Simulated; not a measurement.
## TaN: single-point calculation (part 1 of 3)

System: TaN (4 atoms in the cell).
Method: DFT LDA+U+J, spin-orbit coupling, plane waves, PAW, U = 7 eV, J = 0.9 eV on Ta atom 1 d; U = 7 eV, J = 0.9 eV on Ta atom 2 d.

The structure derives from an entry of the Crystallography Open Database. It belongs to a series of runs on one base structure; here: random orbitals: harmonics, high filling. Figures and captions count atoms from 1; the log counts them from 0 in places.

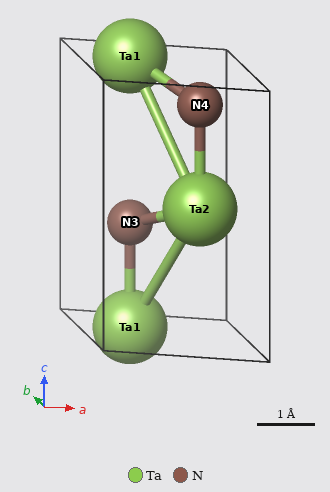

**Figure 1.** The structure as given in the input (ball-and-stick view of the cell of the calculation, seen slightly off an axis; atoms are numbered from 1 in the order of the input).

Key numbers

```csv
quantity,value
outcome,converged
space group (tolerance 0.01 Å),P6₃mc (186)
electrons treated,36
free energy,−20141.1587 eV
Fermi energy,22.850 eV
gap on the k-point mesh,none (metallic)
net moment of the cell,0.16 μB
integrated absolute moment,0.19 μB
pressure,124.04 GPa
largest force (length of the vector),2.214 eV/Å
hardware,"4 threads of Intel Xeon (Sapphire Rapids), 16 GiB of memory available, shared host"
wall time,100 s (CPU time 6.6 min)
peak memory,1.2 GiB
```

Remarks

The program warns: the typed occupations were not kept; the SCF threshold is looser than advised for the printed stress. The cell is under a pressure of 124 GPa at this level, so it is not at its volume of zero pressure.

Input
```yaml
crystal:
  lattice:
    - [3.05000204, 0.0, 0.0]
    - [-1.52500102, 2.64137925, 0.0]
    - [0.0, 0.0, 4.94000153]
  atoms:
    - { symbol: Ta, position: [0.3333333333, 0.6666666667, 0.0], spin: 2.0, spin_axis: [0.707107, 0.707107, 0.0] }
    - { symbol: Ta, position: [0.6666666667, 0.3333333333, 0.5], spin: 2.0, spin_axis: [0.707107, 0.707107, 0.0] }
    - { symbol: "N", position: [0.3333333333, 0.6666666667, 0.385] }
    - { symbol: "N", position: [0.6666666667, 0.3333333333, 0.885] }
basis:
  ecutwfc: 420
  ecutrho_ratio: 4
kpoints:
  mp_grid: { grid: [7, 7, 4] }
hamiltonian:
  xc: lda
  hubbard:
    sites:
      - { site: 0, l: d, u: 7.0, j: 0.9, starting_ns: [{ occupation_matrix: s0 }] }
      - { site: 1, l: d, u: 7.0, j: 0.9, starting_ns: [{ occupation_matrix: s1 }] }
    occupation_matrices:
      s0:
        spinor_matrix:
          - [[0.495, 0.0], [0.0, 0.0], [0.0, 0.0], [0.0, 0.0], [0.0, 0.0], [0.33588, -0.33588], [0.0, 0.0], [0.0, 0.0], [0.0, 0.0], [0.0, 0.0]]
          - [[0.0, 0.0], [0.02, 0.0], [0.0, 0.0], [0.0, 0.0], [0.0, 0.0], [0.0, 0.0], [0.0, 0.0], [0.0, 0.0], [0.0, 0.0], [0.0, 0.0]]
          - [[0.0, 0.0], [0.0, 0.0], [0.495, 0.0], [0.0, 0.0], [0.0, 0.0], [0.0, 0.0], [0.0, 0.0], [0.33588, -0.33588], [0.0, 0.0], [0.0, 0.0]]
          - [[0.0, 0.0], [0.0, 0.0], [0.0, 0.0], [0.02, 0.0], [0.0, 0.0], [0.0, 0.0], [0.0, 0.0], [0.0, 0.0], [0.0, 0.0], [0.0, 0.0]]
          - [[0.0, 0.0], [0.0, 0.0], [0.0, 0.0], [0.0, 0.0], [0.02, 0.0], [0.0, 0.0], [0.0, 0.0], [0.0, 0.0], [0.0, 0.0], [0.0, 0.0]]
          - [[0.33588, 0.33588], [0.0, 0.0], [0.0, 0.0], [0.0, 0.0], [0.0, 0.0], [0.495, 0.0], [0.0, 0.0], [0.0, 0.0], [0.0, 0.0], [0.0, 0.0]]
          - [[0.0, 0.0], [0.0, 0.0], [0.0, 0.0], [0.0, 0.0], [0.0, 0.0], [0.0, 0.0], [0.02, 0.0], [0.0, 0.0], [0.0, 0.0], [0.0, 0.0]]
          - [[0.0, 0.0], [0.0, 0.0], [0.33588, 0.33588], [0.0, 0.0], [0.0, 0.0], [0.0, 0.0], [0.0, 0.0], [0.495, 0.0], [0.0, 0.0], [0.0, 0.0]]
          - [[0.0, 0.0], [0.0, 0.0], [0.0, 0.0], [0.0, 0.0], [0.0, 0.0], [0.0, 0.0], [0.0, 0.0], [0.0, 0.0], [0.02, 0.0], [0.0, 0.0]]
          - [[0.0, 0.0], [0.0, 0.0], [0.0, 0.0], [0.0, 0.0], [0.0, 0.0], [0.0, 0.0], [0.0, 0.0], [0.0, 0.0], [0.0, 0.0], [0.02, 0.0]]
      s1:
        spinor_matrix:
          - [[0.495, 0.0], [0.0, 0.0], [0.0, 0.0], [0.0, 0.0], [0.0, 0.0], [0.33588, -0.33588], [0.0, 0.0], [0.0, 0.0], [0.0, 0.0], [0.0, 0.0]]
          - [[0.0, 0.0], [0.02, 0.0], [0.0, 0.0], [0.0, 0.0], [0.0, 0.0], [0.0, 0.0], [0.0, 0.0], [0.0, 0.0], [0.0, 0.0], [0.0, 0.0]]
          - [[0.0, 0.0], [0.0, 0.0], [0.495, 0.0], [0.0, 0.0], [0.0, 0.0], [0.0, 0.0], [0.0, 0.0], [0.33588, -0.33588], [0.0, 0.0], [0.0, 0.0]]
          - [[0.0, 0.0], [0.0, 0.0], [0.0, 0.0], [0.02, 0.0], [0.0, 0.0], [0.0, 0.0], [0.0, 0.0], [0.0, 0.0], [0.0, 0.0], [0.0, 0.0]]
          - [[0.0, 0.0], [0.0, 0.0], [0.0, 0.0], [0.0, 0.0], [0.02, 0.0], [0.0, 0.0], [0.0, 0.0], [0.0, 0.0], [0.0, 0.0], [0.0, 0.0]]
          - [[0.33588, 0.33588], [0.0, 0.0], [0.0, 0.0], [0.0, 0.0], [0.0, 0.0], [0.495, 0.0], [0.0, 0.0], [0.0, 0.0], [0.0, 0.0], [0.0, 0.0]]
          - [[0.0, 0.0], [0.0, 0.0], [0.0, 0.0], [0.0, 0.0], [0.0, 0.0], [0.0, 0.0], [0.02, 0.0], [0.0, 0.0], [0.0, 0.0], [0.0, 0.0]]
          - [[0.0, 0.0], [0.0, 0.0], [0.33588, 0.33588], [0.0, 0.0], [0.0, 0.0], [0.0, 0.0], [0.0, 0.0], [0.495, 0.0], [0.0, 0.0], [0.0, 0.0]]
          - [[0.0, 0.0], [0.0, 0.0], [0.0, 0.0], [0.0, 0.0], [0.0, 0.0], [0.0, 0.0], [0.0, 0.0], [0.0, 0.0], [0.02, 0.0], [0.0, 0.0]]
          - [[0.0, 0.0], [0.0, 0.0], [0.0, 0.0], [0.0, 0.0], [0.0, 0.0], [0.0, 0.0], [0.0, 0.0], [0.0, 0.0], [0.0, 0.0], [0.02, 0.0]]
    ns_hold: until_converged
scf:
  occupations: { method: gaussian, width: 0.05 }
  lower_state_search: "off"
  max_iter: 150
output:
  forces: true
  stress: true
  eigenvalues: true
  populations: true
  hubbard: { sites: [{ site: 0, l: d }, { site: 1, l: d }] }
  write_density: true
  write_potential: true
  elf: true
  volumetric_format: npy
magnetization:
  noncollinear: true
  spin_orbit: true
```

Command:
```bash
dft run input.yaml --threads 4 --pin off --max-ram 6144MiB --backend cpu --events-out ev --progress --plain --runs-dir out
```

Output
```
Warning: output.stress: scf.convergence.dr2_threshold = 1e-7 eV (the SCF's general default) is looser than the 4e-10 eV advised for a printed stress (1e-10 eV for each atom of the cell: 4). What an SCF threshold leaves in a stress goes as its square root, and in the free energy as the threshold itself, and one threshold admits the most on a small cell: of the crystals measured, under no hybrid functional and no lock of the moments, on runs that ended without the residual-converged pass, on stresses that held no estimate of that error, the worst erred by over 100 MPa in a component at 1e-7 eV an atom and by under 5 at 1e-10. Set scf.convergence.dr2_threshold to 4e-10 eV or tighter. The threshold is an SCF's pass mark: one that does not reach it within its budget of iterations ends unconverged, or closes short of it on a stop that the run arms, and scf.convergence.dr2_threshold's page says what that costs each kind of run
Ta: projections on atomic orbitals take those of the free atom [Kr 4d10 4f14] 5s2 5p6 5d3 6s2, of charge +0.00 (hamiltonian.pseudopotentials.projection_atoms); the dataset's partial waves leave at most 1.2e-6 of an orbital's norm unspanned inside its sphere
N: projections on atomic orbitals take those of the free atom [He] 2s2 2p3, of charge +0.00 (hamiltonian.pseudopotentials.projection_atoms); the dataset's partial waves leave at most 3.0e-12 of an orbital's norm unspanned inside its sphere
Engine: dft, x86_64-unknown-linux-gnu
Pseudopotentials: kind: paw_fr
Pseudopotential: Ta, paw_fr, valence charge 13, recommended cutoff 420 eV (normal), Ta.paw#standard-fr
Pseudopotential: N, paw_fr, valence charge 5, recommended cutoff 420 eV (normal), N.paw#standard-fr
Functional definition: SPW92
  exchange = slater_x
  correlation = pw_c
Crystal: 4 atoms, lattice volume = 39.798 Å³
Basis set: ecut = 420 eV, 785 PW (Γ)
Bands: 44, of which v1, the nominal top of the filled ones, is band 36 counted from 1 (35 counted from 0)
Symmetry: 1 space group operations + 1 with time reversal
Magnetic group: BNS 4.9 (UNI 16), of the structure as read, at distance tolerance 3.4e-5 Å
k-points: 147 of 196 (time reversal used)
Projection manifold: j_resolved (fully-relativistic pseudo-atomic orbitals)
Non-local potential: Ta, projectors of the file, l = 0: 3, l = 1: 4, l = 2: 4, l = 3: 2
Non-local potential: N, projectors of the file, l = 0: 2, l = 1: 4, l = 2: 2
PAW form: soft (Blöchl's): semilocal exchange-correlation on the pseudo side does not see the compensation charge
PAW frozen core: Ta, regenerated for the run's functional, and the local potential with it (the file was generated under x = pbe(κ = 0.804, μ = 0.2195149727645171), c = pbe(β = 0.06672455060314922))
PAW frozen core: N, regenerated for the run's functional, and the local potential with it (the file was generated under x = pbe(κ = 0.804, μ = 0.2195149727645171), c = pbe(β = 0.06672455060314922))
PAW one-centre angular grid: Ta, 590 points (default); XC on 64 Gauss nodes
PAW one-centre angular grid: N, 110 points (default); XC on 64 Gauss nodes
Initial density: superposition of atomic densities (chi_scale 0.1, normalization cell, long waves kept (reshape's long-wave potential 0.00 eV rms))
Starting moments: Σ|m| = 4 μB on 2 of 4 sites
Initial wavefunctions: pseudopotential atomic-orbital guess
Functional: x = slater, c = lda
```
